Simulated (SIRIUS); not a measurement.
# As (Pm-3m) in SIRIUS: reference runs

Aim: a first look at As with PBEsol, on the cell as given and on a disturbed one.

Program: SIRIUS 7.10.0. These are calculated values, not measurements. Logs are shortened: lines on timing, memory, paths and dates and some standing lists are left out, and cuts for length are marked. The log counts tension as positive stress, the text compression.

## Step 1: The crystal as given

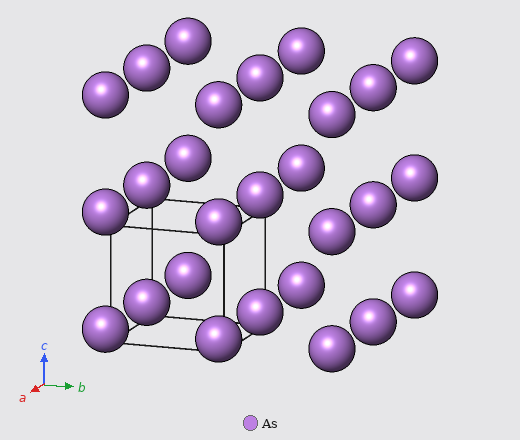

The structure, seen slightly off an axis (arsenic purple).

This isn't the form of As at room conditions, which is rhombohedral.

## Step 2: Single point, PBEsol

sirius.json

```json
{
  "control": {
    "processing_unit": "cpu",
    "verbosity": 2,
    "num_bands_to_print": 14,
    "print_forces": true,
    "print_stress": true
  },
  "parameters": {
    "electronic_structure_method": "pseudopotential",
    "xc_functionals": ["XC_GGA_X_PBE_SOL", "XC_GGA_C_PBE_SOL"],
    "gk_cutoff": 9.2,
    "pw_cutoff": 18.4,
    "ngridk": [10, 10, 10],
    "shiftk": [0, 0, 0],
    "smearing": "fermi_dirac",
    "smearing_width": 0.0018374661,
    "num_bands": 14,
    "num_mag_dims": 0,
    "num_dft_iter": 100,
    "energy_tol": 1e-08,
    "density_tol": 1e-06
  },
  "iterative_solver": {
    "type": "davidson",
    "min_tolerance": 1e-09,
    "tolerance_scale": [0.1, 0.25]
  },
  "mixer": {
    "type": "anderson",
    "beta": 0.7,
    "max_history": 8
  },
  "settings": {
    "tol_ne": 1e-10,
    "pseudo_grid_cutoff": 6.5
  },
  "unit_cell": {
    "lattice_vectors": [
      [5.109218025066, 0.0, 0.0],
      [0.0, 5.109218025066, 0.0],
      [0.0, 0.0, 5.109218025066]
    ],
    "atom_coordinate_units": "lattice",
    "atom_types": ["As"],
    "atom_files": {
      "As": "As.json"
    },
    "atoms": {
      "As": [
        [0.5, 0.5, 0.5]
      ]
    }
  }
}
```

Potentials or basis: PseudoDojo 0.4.1 PBEsol standard (scalar relativistic).

Launch:

```console
$ upf_to_json As.upf
$ OMP_NUM_THREADS=1 sirius.scf --input=sirius.json --output=out.json --task=0
```

Output:

```text
[info] SIRIUS version : 7.10.0
[info] number of MPI ranks           : 1
[info] MPI grid                      : 1 1
[info] maximum number of OMP threads : 1
[fft] FFT context for density and potential
[fft] =====================================
[fft]   comm size                             : 1
[fft]   plane wave cutoff                     : 18.4
[fft]   grid size                             : 32 32 32   total : 32768
[fft]   grid limits                           : -15 16   -15 16   -15 16
[fft]   number of G-vectors within the cutoff : 6975
[fft]   local number of G-vectors             : 6975
[fft]   number of G-shells                    : 407
[fft] FFT context for coarse grid
[fft] =====================================
[fft]   comm size                             : 1
[fft]   plane wave cutoff                     : 18.4
[fft]   grid size                             : 32 32 32   total : 32768
[fft]   grid limits                           : -15 16   -15 16   -15 16
[fft]   number of G-vectors within the cutoff : 6975
[fft]   local number of G-vectors             : 6975
[fft]   number of G-shells                    : 407
[unit cell] lattice vectors
[unit cell]   a1 :       5.1092180251      0.0000000000      0.0000000000
[unit cell]   a2 :       0.0000000000      5.1092180251      0.0000000000
[unit cell]   a3 :       0.0000000000      0.0000000000      5.1092180251
[unit cell] reciprocal lattice vectors
[unit cell]   b1 :       1.2297743561      0.0000000000      0.0000000000
[unit cell]   b2 :       0.0000000000      1.2297743561      0.0000000000
[unit cell]   b3 :       0.0000000000      0.0000000000      1.2297743561
[unit cell] unit cell volume :       133.37158335 [a.u.^3]
[unit cell] 1/sqrt(omega)    :         0.08659012
[unit cell] MT volume        :         0.00000000 ( 0.00%)
[unit cell] IT volume        :       133.37158335 (100.00%)
[unit cell] number of atom types : 1
[unit cell] type id : 0 symbol : As mt_radius :  13.410000 num_atoms : 1
[unit cell] total number of atoms : 1
[unit cell] number of symmetry classes : 1
[unit cell] number of PAW atoms : 0
[unit cell] atom id  type id  class id             position                      vector_field
[unit cell] ------------------------------------------------------------------------------------------
[unit cell]      0        0        0      0.50000   0.50000   0.50000      0.00000   0.00000   0.00000
[unit cell] atom id         position (Cartesian, a.u.)
[unit cell] ---------------------------------------------
[unit cell]      0       2.554609    2.554609    2.554609
[unit cell] class id : 0 atom id : 0
[... 260 lines left out ...]
[find] --------------------------------------------------------------------------------
[find] valence_eval_sum               :      -7.81015919
[find] <rho|V^{XC}>                   :     -15.97023808
[find] <rho|E^{XC}>                   :     -23.51235610
[find] <mag|B^{XC}>                   :       0.00000000
[find] <rho|V^{H}>                    :      56.20731801
[find] one-electron contribution      :     -48.04723912 (Ha),     -96.09447823 (Ry)
[find] hartree contribution           :      28.10365901
[find] xc contribution                :     -23.51235610
[find] ewald contribution             :     -62.47452445
[find] PAW contribution               :       0.00000000
[find] smearing (-TS)                 :      -0.00009296
[find] SCF correction                 :       0.00000393
[find] Total energy                   :    -105.93045673 (Ha),    -211.86091346 (Ry)
[find] Free energy (E-TS)             :    -105.93054969 (Ha),    -211.86109938 (Ry)
[find] band gap (eV)                  :       0.00000000
[find] Efermi                         :       0.43430602
[find] iteration : 8, RMS : 2.967807942133e-08, energy difference : -3.221742872483e-10
[find] Hartree energy of density residual : 1.244812746687e-14
[find] bands are converged : true
[find] iterative solver converged : true
[find] converged after 9 SCF iterations!
[find] Charges and magnetic moments
[find] --------------------------------------------------------------------------------
[find] total charge          : 15.000000
[find] Energy
[find] --------------------------------------------------------------------------------
[find] valence_eval_sum               :      -7.81015919
[find] <rho|V^{XC}>                   :     -15.97023808
[find] <rho|E^{XC}>                   :     -23.51235610
[find] <mag|B^{XC}>                   :       0.00000000
[find] <rho|V^{H}>                    :      56.20731801
[find] one-electron contribution      :     -48.04723912 (Ha),     -96.09447823 (Ry)
[find] hartree contribution           :      28.10365901
[find] xc contribution                :     -23.51235610
[find] ewald contribution             :     -62.47452445
[find] PAW contribution               :       0.00000000
[find] smearing (-TS)                 :      -0.00009296
[find] SCF correction                 :       0.00000393
[find] Total energy                   :    -105.93045673 (Ha),    -211.86091346 (Ry)
[find] Free energy (E-TS)             :    -105.93054969 (Ha),    -211.86109938 (Ry)
[find] band gap (eV)                  :       0.00000000
[find] Efermi                         :       0.43430602
[ground_state] === stress tensor components [kbar] ===
[ground_state] === stress_kin ===
[ground_state] -112071.079538    0.000000   -0.000000
[ground_state]     0.000000-112071.079538    0.000000
[ground_state]    -0.000000    0.000000-112071.079538
[ground_state] === stress_har ===
[ground_state] -20665.023870    0.000000    0.000000
[ground_state]     0.000000-20665.023870   -0.000000
[ground_state]     0.000000   -0.000000-20665.023870
[ground_state] === stress_ewald ===
[ground_state] 45938.414596    0.000000   -0.000000
[ground_state]     0.00000045938.414596    0.000000
[ground_state]    -0.000000    0.00000045938.414596
[ground_state] === stress_vloc ===
[ground_state] -8110.302511    0.000000    0.000000
[ground_state]     0.000000-8110.302511   -0.000000
[ground_state]     0.000000   -0.000000-8110.302511
[ground_state] === stress_xc ===
[ground_state] -16327.197265    0.000000    0.000000
[ground_state]     0.000000-16327.197265   -0.000000
[ground_state]     0.000000   -0.000000-16327.197265
[ground_state] === stress_core ===
[ground_state] 28557.804178    0.000000    0.000000
[ground_state]     0.00000028557.804178   -0.000000
[ground_state]     0.000000   -0.00000028557.804178
[ground_state] === stress_nonloc ===
[ground_state] 82692.609531    0.000000    0.000000
[ground_state]     0.00000082692.609531    0.000000
[ground_state]     0.000000    0.00000082692.609531
[ground_state] === stress_us_nl ===
[ground_state] 82692.609531    0.000000    0.000000
[ground_state]     0.00000082692.609531    0.000000
[ground_state]     0.000000    0.00000082692.609531
[ground_state] === stress_total ===
[ground_state]    15.225123    0.000000   -0.000000
[ground_state]     0.000000   15.225123    0.000000
[ground_state]    -0.000000    0.000000   15.225123
[ground_state] ==== total Forces in Ha/bohr =====
[ground_state] atom:    0, force:       0.0000000      0.0000000      0.0000000
[ground_state] ==== ultrasoft contribution from Qij =====
[ground_state] atom:    0, force:       0.0000000      0.0000000      0.0000000
[ground_state] ==== non-local contribution from Beta-projector =====
[ground_state] atom:    0, force:       0.0000000      0.0000000      0.0000000
[ground_state] ==== contribution from local potential =====
[ground_state] atom:    0, force:       0.0000000      0.0000000      0.0000000
[ground_state] ==== contribution from core density =====
[ground_state] atom:    0, force:       0.0000000      0.0000000      0.0000000
[ground_state] ==== Ewald forces from ions =====
[ground_state] atom:    0, force:       0.0000000      0.0000000      0.0000000
[~DFT_ground_state] local op. applied: 16875
[~DFT_ground_state] evp. work count: 4903.47
[~DFT_ground_state] number of iterative solver steps: 1551
```

It took 16 s on 1 thread of Arm Neoverse V2, shared host; peak memory 0.28 GiB.

Results:

- Free energy: -2882.5171 eV
- Pressure: -1.5 GPa
- Band gap on the k mesh: none (metal or under the smearing width)

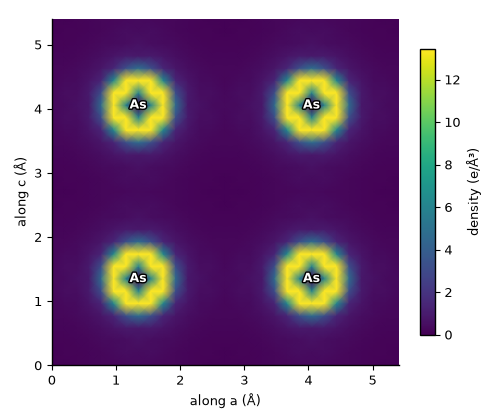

Electron density as the program wrote it (valence pseudo-density with augmentation) in the ac plane at y = 0.500 (fractional), which holds As.

## Step 3: Single point, PBEsol (cell strained at random at fixed volume)

Changes to sirius.json since step 2:

```diff
@@ -39,6 +39,7 @@
     "lattice_vectors": [
-      [5.109218025066, 0.0, 0.0],
-      [0.0, 5.109218025066, 0.0],
-      [0.0, 0.0, 5.109218025066]
+      [0.999969866396, -0.006412624867, -0.004375447706],
+      [-0.006412624867, 1.007223781596, 0.012273983174],
+      [-0.004375447706, 0.012273983174, 0.986004446868]
     ],
+    "lattice_vectors_scale": 5.1213896024,
     "atom_coordinate_units": "lattice",
@@ -50,3 +51,3 @@
       "As": [
-        [0.5, 0.5, 0.5]
+        [0.484351, 0.505525, 0.496375]
       ]
```

Potentials or basis: PseudoDojo 0.4.1 PBEsol standard (scalar relativistic).

Launch:

```console
$ upf_to_json As.upf
$ OMP_NUM_THREADS=1 sirius.scf --input=sirius.json --output=out.json --task=0
```

Output:

```text
[info] SIRIUS version : 7.10.0
[info] number of MPI ranks           : 1
[info] MPI grid                      : 1 1
[info] maximum number of OMP threads : 1
[fft] FFT context for density and potential
[fft] =====================================
[fft]   comm size                             : 1
[fft]   plane wave cutoff                     : 18.4
[fft]   grid size                             : 32 36 32   total : 36864
[fft]   grid limits                           : -15 16   -17 18   -15 16
[fft]   number of G-vectors within the cutoff : 7003
[fft]   local number of G-vectors             : 7003
[fft]   number of G-shells                    : 7003
[fft] FFT context for coarse grid
[fft] =====================================
[fft]   comm size                             : 1
[... 334 lines left out ...]
[ground_state] === stress_kin ===
[ground_state] -112075.125835   -6.326907   -6.209621
[ground_state]    -6.326907-112077.473528   14.540009
[ground_state]    -6.209621   14.540009-112060.094857
[ground_state] === stress_har ===
[ground_state] -20477.984936  122.644726   83.411091
[ground_state]   122.644726-19867.642921 -236.514094
[ground_state]    83.411091 -236.514094-21655.358482
[ground_state] === stress_ewald ===
[ground_state] 46257.462204  204.389865  139.449172
[ground_state]   204.38986547259.767680 -394.319499
[ground_state]   139.449172 -394.31949944288.323312
[ground_state] === stress_vloc ===
[ground_state] -8608.657004 -320.694910 -219.288981
[ground_state]  -320.694910-10208.116368  620.184712
[ground_state]  -219.288981  620.184712-5499.489091
[ground_state] === stress_xc ===
[ground_state] -16327.177500    0.007099    0.016955
[ground_state]     0.007099-16326.908461   -0.038269
[ground_state]     0.016955   -0.038269-16327.626521
[ground_state] === stress_core ===
[ground_state] 28557.831067    0.005818    0.014971
[ground_state]     0.00581828557.789248   -0.021566
[ground_state]     0.014971   -0.02156628557.814692
[ground_state] === stress_nonloc ===
[ground_state] 82692.116156   -2.828272   -1.483687
[ground_state]    -2.82827282694.436981    4.525609
[ground_state]    -1.483687    4.52560982690.592079
[ground_state] === stress_us_nl ===
[ground_state] 82692.116156   -2.828272   -1.483687
[ground_state]    -2.82827282694.436981    4.525609
[ground_state]    -1.483687    4.52560982690.592079
[ground_state] === stress_total ===
[ground_state]    18.464152   -2.802582   -4.090100
[ground_state]    -2.802582   31.852632    8.356902
[ground_state]    -4.090100    8.356902   -5.838867
[ground_state] ==== total Forces in Ha/bohr =====
[ground_state] atom:    0, force:       0.0000000      0.0000000      0.0000000
[... 8 lines left out ...]
[ground_state] ==== Ewald forces from ions =====
[ground_state] atom:    0, force:       0.0000000      0.0000000      0.0000000
[~DFT_ground_state] local op. applied: 154194
[~DFT_ground_state] evp. work count: 44566.1
[~DFT_ground_state] number of iterative solver steps: 14870
```

Run time: 2.4 min. Hardware: 1 thread of Arm Neoverse V2, shared host; peak memory 1.2 GiB.

Results:

| Property | Result |
| --- | --- |
| Free energy | -2882.5132 eV |
| Pressure | -1.5 GPa |
| Band gap on the k mesh | none (metal or under the smearing width) |

Stress tensor (GPa, compression positive):
```
-1.85  0.28  0.41
 0.28 -3.19 -0.84
 0.41 -0.84  0.58
```

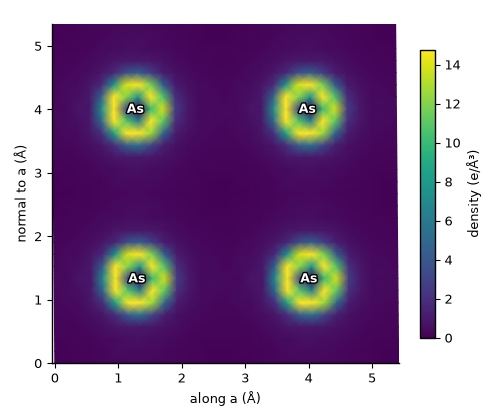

Electron density as the program wrote it (valence pseudo-density with augmentation) in the ac plane at y = 0.506 (fractional), which holds As.
